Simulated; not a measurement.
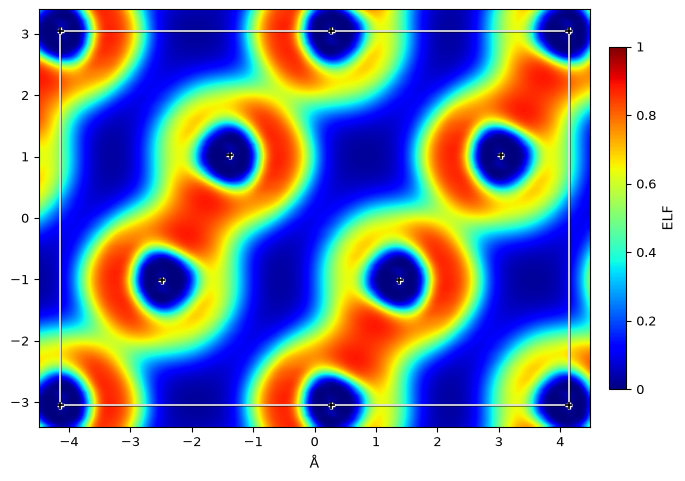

The ELF on a plane through atoms (crosses mark nuclei in the plane).

These are results of DFT PBE+D3(BJ), scalar-relativistic, plane waves, PAW, not measurements.

Candidates:
A. Te2Mo, a = 3.50 Å, b = 3.50 Å, c = 13.70 Å, α = 90.00°, β = 90.00°, γ = 120.00°. Space group P6₃/mmc; computed without spin polarisation.
B. P, a = 3.52 Å, b = 3.52 Å, c = 8.28 Å, α = 90.00°, β = 90.00°, γ = 120.00°. Space group R-3m; a cell that goes back to a database of computed crystals (as listed there, or changed since), not necessarily the ambient phase.

Which candidate gave the map?

Candidate B: P on the (110) plane of the conventional cell, which holds P. P–P (2.32 Å): the ELF peaks at about 0.90 between the atoms.

Wall time of the runs: PBE+D3(BJ) single point (2 atoms), 27 s on one thread; PBE+D3(BJ) cell relaxation (6 atoms), 60 s on 2 threads. They ran on Arm Neoverse V1. Each time covers all that its run computed. The hosts were shared, and the program was a development build.
